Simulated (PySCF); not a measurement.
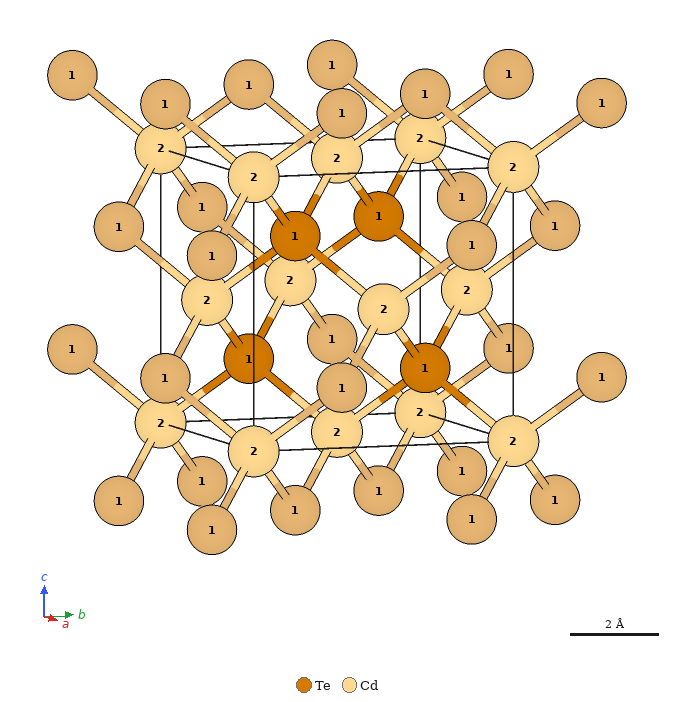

Figure 1. The input geometry (ball-and-stick view of the cell 4 times as large as that of the calculation, set on its symmetry axes, seen slightly off an axis; neighbours outside the cell are drawn fainter; atoms are numbered from 1 in the order of the input). An atom can appear more than once, as a periodic image. Near neighbours in the periodic cell (some may lie outside the picture): Te has 4 Cd at 2.74 Å; Cd has 4 Te at 2.74 Å.

**Run report: CdTe, single-point calculation**

The run: single-point calculation of CdTe (F-43m, 2 atoms in the cell). Method and program: Kohn-Sham DFT of a periodic cell in Gaussian orbitals, PBEsol, DZVP-MOLOPT-SR/GTH-PBE, no spin polarisation (PySCF 2.14.0).

The structure derives from an entry of the Crystallography Open Database. Its volume is 0.96 times that of the source entry. It belongs to a series of runs on one base structure; here: volume scaled by 0.96.

**The program's output**
```
Discarded 0 diffused primitive functions, 0 contracted functions
time reversal: True
k-points in IBZ                         weights
  0:  0.000000,  0.000000,  0.000000    1/64
  1:  0.500000,  0.500000,  0.000000    3/64
  2:  0.500000,  0.500000,  0.500000    4/64
  3:  0.750000,  0.500000,  0.250000    6/64
  4:  0.750000,  0.750000,  0.000000    6/64
  5:  0.750000,  0.750000,  0.250000    24/64
  6:  0.750000,  0.750000,  0.500000    12/64
  7:  0.750000,  0.750000,  0.750000    8/64

******** <class 'pyscf.pbc.scf.smearing.SmearingKsymAdaptedKRKS'> ********
method = SmearingKsymAdaptedKRKS
initial guess = minao
damping factor = 0
level_shift factor = 0
DIIS = <class 'pyscf.scf.diis.CDIIS'>
diis_start_cycle = 1
diis_space = 8
diis_damp = 0
SCF conv_tol = 1e-07
SCF conv_tol_grad = None
SCF max_cycles = 60
direct_scf = True
direct_scf_tol = 1e-13

******** PBC SCF flags ********
N kpts (BZ) = 64
N kpts (IBZ) = 8
Exchange divergence treatment (exxdiv) = ewald
    madelung (= occupied orbital energy shift) = 0.09592216594713232
    Total energy shift due to Ewald probe charge = -1/2 * Nelec*madelung = -0.863299493524
DF object = <pyscf.pbc.df.fft.FFTDF object>
XC functionals = pbesol
small_rho_cutoff = 0
Uniform grid, mesh = [35 35 35]
Set gradient conv threshold to 0.000316228
nelec by numeric integration = 18.00000000000011
init E= -54.2079838933031
    sigma = 0.00183747  Optimized mu = 0.256776349086  entropy = 0.000204747388022
nelec by numeric integration = 18.000000000001087
    Total E(T) = -54.1451768105867  Free energy = -54.1451771868039  E0 = -54.1451769986953
cycle= 1 E= -54.1451768105867  delta_E= 0.0628  |g|= 0.231  |ddm|= 6.97
    sigma = 0.00183747  Optimized mu = 0.240056732323  entropy = 7.31578132872e-05
nelec by numeric integration = 18.00000000000204
    Total E(T) = -54.1468909795526  Free energy = -54.1468911139779  E0 = -54.1468910467653
cycle= 2 E= -54.1468909795526  delta_E= -0.00171  |g|= 0.199  |ddm|= 2.31
    sigma = 0.00183747  Optimized mu = 0.244041191114  entropy = 6.22341335219e-05
nelec by numeric integration = 18.000000000001556
    Total E(T) = -54.1499641447518  Free energy = -54.1499642591052  E0 = -54.1499642019285
cycle= 3 E= -54.1499641447518  delta_E= -0.00307  |g|= 0.0244  |ddm|= 1.07
    sigma = 0.00183747  Optimized mu = 0.245158362656  entropy = 8.16242723662e-05
nelec by numeric integration = 18.00000000000156
    Total E(T) = -54.1500181852663  Free energy = -54.1500183352484  E0 = -54.1500182602573
cycle= 4 E= -54.1500181852663  delta_E= -5.4e-05  |g|= 0.00187  |ddm|= 0.0975
    sigma = 0.00183747  Optimized mu = 0.245173796892  entropy = 8.06766087935e-05
nelec by numeric integration = 18.000000000001563
    Total E(T) = -54.1500184570976  Free energy = -54.1500186053385  E0 = -54.1500185312181
cycle= 5 E= -54.1500184570976  delta_E= -2.72e-07  |g|= 6.73e-05  |ddm|= 0.00549
    sigma = 0.00183747  Optimized mu = 0.245169430847  entropy = 8.07292336804e-05
nelec by numeric integration = 18.000000000001556
    Total E(T) = -54.1500184575543  Free energy = -54.1500186058918  E0 = -54.150018531723
cycle= 6 E= -54.1500184575543  delta_E= -4.57e-10  |g|= 1.91e-06  |ddm|= 0.000212
    sigma = 0.00183747  Optimized mu = 0.245169212761  entropy = 8.07272698976e-05
```

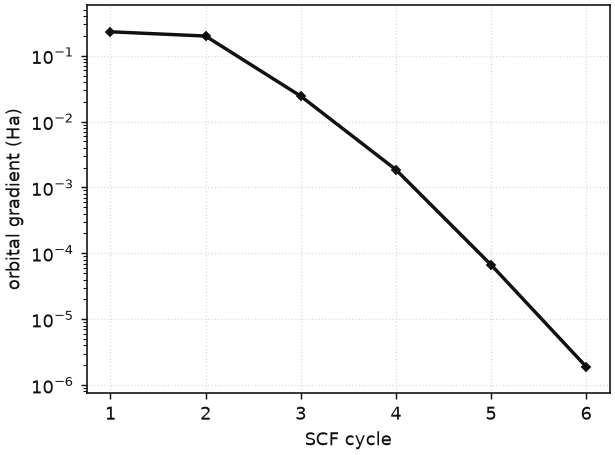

Figure 2. Convergence of the self-consistent field: orbital gradient against the SCF cycle. The residual falls at every step.

```
nelec by numeric integration = 18.000000000001556
    Total E(T) = -54.1500184575533  Free energy = -54.1500186058872  E0 = -54.1500185317202
Extra cycle  E= -54.1500184575533  delta_E= 9.95e-13  |g|= 1.69e-06  |ddm|= 1.44e-05
converged SCF energy = -54.1500184575533
levels (eV)
k  0.0000  0.0000  0.0000   -5.504 -2.394 -2.393 -2.393 -2.063 -2.063 6.166 6.166 6.166 7.122 10.618 10.618 10.618 15.932
k  0.5000  0.5000  0.0000   -4.861 -2.214 -2.179 -2.179 -2.016 -1.482 1.352 3.943 3.943 8.378 8.672 15.852 16.101 16.102
k  0.5000  0.5000  0.5000   -5.012 -2.313 -2.313 -2.047 -2.047 -1.642 1.140 5.231 5.231 7.968 11.230 11.230 13.485 16.068
k  0.7500  0.5000  0.2500   -4.866 -2.234 -2.232 -2.100 -2.059 -1.362 1.476 3.423 3.503 10.721 10.848 11.833 12.413 16.783
k  0.7500  0.7500  0.0000   -5.181 -2.294 -2.293 -2.224 -2.045 -2.039 3.268 4.846 4.846 9.042 9.495 12.892 12.892 13.236
k  0.7500  0.7500  0.2500   -4.940 -2.273 -2.244 -2.119 -2.036 -1.589 1.596 3.698 4.511 9.027 10.836 12.470 13.098 15.914
k  0.7500  0.7500  0.5000   -5.019 -2.290 -2.290 -2.073 -2.071 -1.762 2.036 3.604 5.186 9.441 11.539 11.977 12.065 14.387
k  0.7500  0.7500  0.7500   -5.261 -2.348 -2.348 -2.175 -2.062 -2.062 3.128 5.639 5.639 8.227 11.259 11.259 11.860 14.922
Mulliken charges [ 0.31183 -0.31183]
```

This output came from the following input.

**Input**
```python
import json
import numpy as np
from pyscf.pbc import gto, scf, dft, df

cell = gto.Cell()
cell.basis = {'Cd': 'DZVP-MOLOPT-SR-GTH-q12', 'Te': 'DZVP-MOLOPT-SR-GTH-q6'}
cell.pseudo = {'Cd': 'GTH-PBE-q12', 'Te': 'GTH-PBE-q6'}
cell.fromfile('CdTe.cif')
cell.ke_cutoff = 78  # hartree
cell.exp_to_discard = 0.02
cell.precision = 1e-08
cell.space_group_symmetry = True
cell.symmorphic = False
cell.max_memory = 5880  # MB
cell.verbose = 4
cell.build()

res = {}
kpts = cell.make_kpts([4, 4, 4], space_group_symmetry=True, time_reversal_symmetry=True)
cell.space_group_symmetry = False  # the mesh holds the operations; no search on the supercells of the integral code
mf = dft.KRKS(cell, kpts, xc='pbesol')
mf = mf.multigrid_numint()
mf = mf.smearing(sigma=0.00183747, method='fermi')  # hartree
mf.conv_tol = 1e-07
mf.max_cycle = 60

mf.kernel()
res.update(converged=bool(mf.converged), e_tot=mf.e_tot, nelec=cell.nelectron, nao=cell.nao, mesh=list(map(int, cell.mesh)), a=cell.lattice_vectors().tolist(), coords=cell.atom_coords().tolist(),
           mo_energy=[np.real(x).tolist() for x in mf.mo_energy], mo_occ=[np.real(x).tolist() for x in mf.mo_occ])
res.update(e_free=mf.e_free, e_zero=mf.e_zero)
res.update(kpts=kpts.kpts_scaled_ibz.tolist(), weights=kpts.weights_ibz.tolist())
res['parts'] = {k: float(np.real(v)) for k, v in mf.scf_summary.items() if np.isscalar(v)}
json.dump(res, open('results.json', 'w'))
if not mf.converged:
    raise SystemExit('SCF not converged')

print('levels (eV)')
for i, kp in enumerate(res['kpts'][:40]):
    print('k %7.4f %7.4f %7.4f  ' % tuple(kp), ' '.join('%.3f' % (x * 27.211386) for x in res['mo_energy'][i][:14]))

mf = mf.to_khf()  # unfold to the whole mesh
kpts = mf.kpts
# Mulliken populations
dm, s = np.asarray(mf.make_rdm1()), np.asarray(mf.get_ovlp())
sites = cell.aoslice_by_atom()[:, 2:]
tot = np.einsum('kij,kji->i', dm, s).real / len(kpts)
res['mulliken'] = [cell.atom_charge(i) - tot[a0:a1].sum() for i, (a0, a1) in enumerate(sites)]
print('Mulliken charges', np.round(res['mulliken'], 5))
res['done'] = True
json.dump(res, open('results.json', 'w'))
```

**File CdTe.cif**
```
data_CdTe
_cell_length_a 4.47129622
_cell_length_b 4.47129622
_cell_length_c 4.47129622
_cell_angle_alpha 60.00000000
_cell_angle_beta 60.00000000
_cell_angle_gamma 60.00000000
_space_group_name_H-M_alt 'P1'
_space_group_name_Hall 'P 1'
_space_group_IT_number 1
loop_
_space_group_symop_operation_xyz
'x,y,z'
loop_
_atom_site_label
_atom_site_type_symbol
_atom_site_symmetry_multiplicity
_atom_site_Wyckoff_symbol
_atom_site_fract_x
_atom_site_fract_y
_atom_site_fract_z
_atom_site_occupancy
Te1 Te 1 a 0.7500000000 0.7500000000 0.7500000000 1
Cd1 Cd 1 a 0.0000000000 0.0000000000 0.0000000000 1
```

Command:
```bash
OMP_NUM_THREADS=4 python -u run.py > log
```

**Key numbers**

| quantity | value |
| --- | --- |
| outcome | converged |
| space group (tolerance 0.01 Å) | F-43m (216) |
| electrons treated | 18 |
| free energy | −1473.4971 eV |
| total energy | −1473.4971 eV |
| Fermi energy | 6.671 eV |
| gap on the k-point mesh | 0.96 eV |
| hardware | 4 threads of Intel Xeon @ 2.50GHz (Skylake/Cascade Lake), 189 GiB of memory available, shared host |
| wall time | 5.5 min (CPU time 20 min) |
| peak memory | 1.3 GiB |
